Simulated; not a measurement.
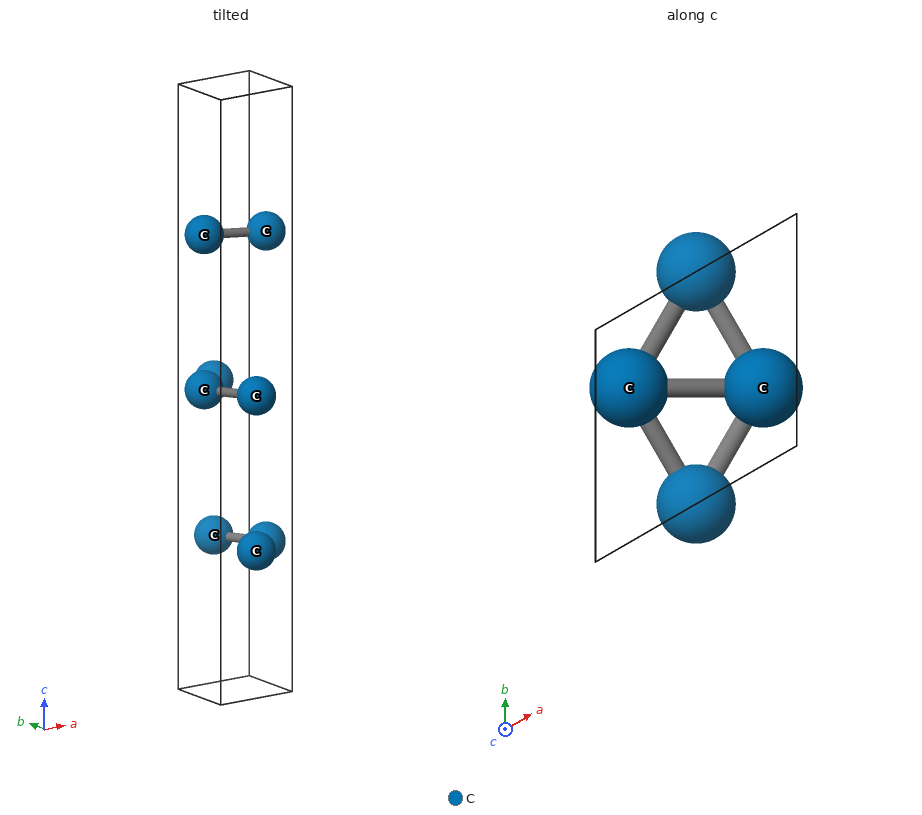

Figure: ball-and-stick view slightly off an axis and along the c axis. The edges of the simulation cell are marked. Cell: a = 2.445 Å, b = 2.445 Å, c = 12.989 Å, α = 90.02°, β = 90.00°, γ = 60.00°.

What can be read from this drawing?

The element is carbon. The cell holds six atoms. C is coordinated by three C in a trigonal planar arrangement at about 1.4 Å. The contacts within bonding distance build C layers parallel to (001).

The structure was taken from a structure listed in the Materials Project. The crystal was then opened or pressed together across a cut. It was run through an electronic-structure code as a DFT input.

Cost: the LDA single point behind this (6 atoms in its input) took 12 s on 2 threads of Intel Xeon at 2.5 GHz (Skylake/Cascade Lake), with a peak memory of 0.41 GiB. The host was shared, and the program was a development build.
